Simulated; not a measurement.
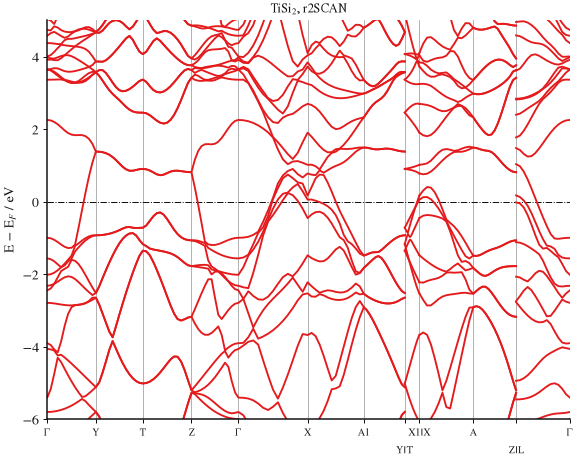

What does this figure show?

Band structure of TiSi2, space group Fddd, 6 atoms in the primitive cell (a = 5.93 Å, b = 4.89 Å, c = 4.76 Å, α = 75.79°, β = 53.07°, γ = 51.14°). Method: r2SCAN, built-in PAW, no spin polarisation, no spin-orbit coupling, 7×7×7 k mesh, 500 eV cutoff, Fermi-Dirac smearing of 0.05 eV. Energies are counted from the Fermi level.

A metal: 4 bands cross the Fermi level along this path. Bands cross the Fermi level on Γ–Y, Z–Γ, Γ–X, X–A1, T–X1, X–A and L–Γ, and not on Y–T, T–Z, A1–Y and A–Z. At Γ the nearest levels lie 0.99 eV below and 2.26 eV above the Fermi level.

The PAW data sets were made with another functional. The cell is a database's computed one. In reduced coordinates of the cell that was run, Y is (0.5, 0, 0.5), T is (1, 0.5, 0.5), Z is (0.5, 0.5, 0), X is (0, 0.413, 0.413), A1 is (0.5, 0.244, 0.744), X1 is (1, 0.587, 0.587), A is (0.5, 0.756, 0.256) and L is (0.5, 0.5, 0.5).

The r2SCAN band structure behind this (6 atoms in its input) took 21 s of wall time on 2 threads of Arm Neoverse V2, with a peak memory of 0.71 GiB. The host was shared with other jobs. The program was a development build.
